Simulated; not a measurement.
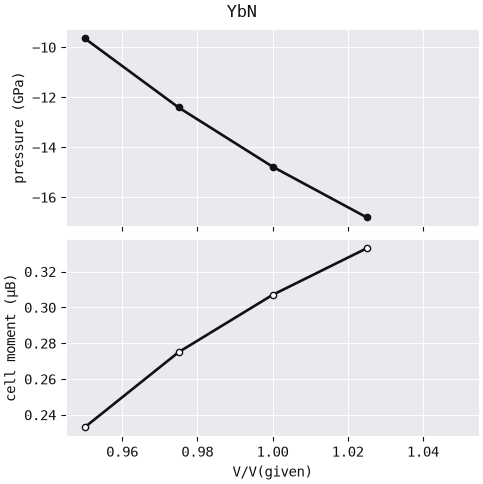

The figure shows the pressure and cell moment against V/V(given) for YbN, space group Fm-3m (No. 225).

Starting cell:
```
CELL_PARAMETERS angstrom
0.00000 2.46373 2.46373
2.46373 0.00000 2.46373
2.46373 2.46373 0.00000
ATOMIC_POSITIONS crystal
Yb 0.00000 0.00000 0.00000
N 0.50000 0.50000 0.50000
```

Calculation: periodic Kohn-Sham DFT of a crystal at fixed atoms, scaled to the stated factor times the given cell; pressure positive in compression. Level: PBEsol, collinear spin.

method frozen-core PAW; relativity scalar; k mesh 14×14×14; occupations Fermi–Dirac; smearing width 0.08 eV; wave cutoff 420 eV; PAW set soft_2.

V(given) is 14.95 Å³/atom.

The point at V/V(given) 1.050 is left out of the plot. What does the calculation give there?

```csv
V/V(given),pressure (GPa),cell moment (μB)
1.050,-18.522,0.353
```

Caveats: PAW files made with PBE; no spin-orbit coupling on heavy atoms; open f shell, the state may not be the lowest; the volumes run don't bracket the minimum of the energy, so any equilibrium value is extrapolated.

Time and hardware: 5 timed runs behind this (inputs of 2 atoms) took 12 to 22 s of wall time each (median 14 s), on one thread of AMD EPYC 7R13 (Zen 3). Launch command: `dft run input.yaml --threads 1 --pin off --max-ram 3072MiB --backend cpu --events-out ev --progress --plain --runs-dir out`. The hosts were shared with other jobs. The program was a development build.
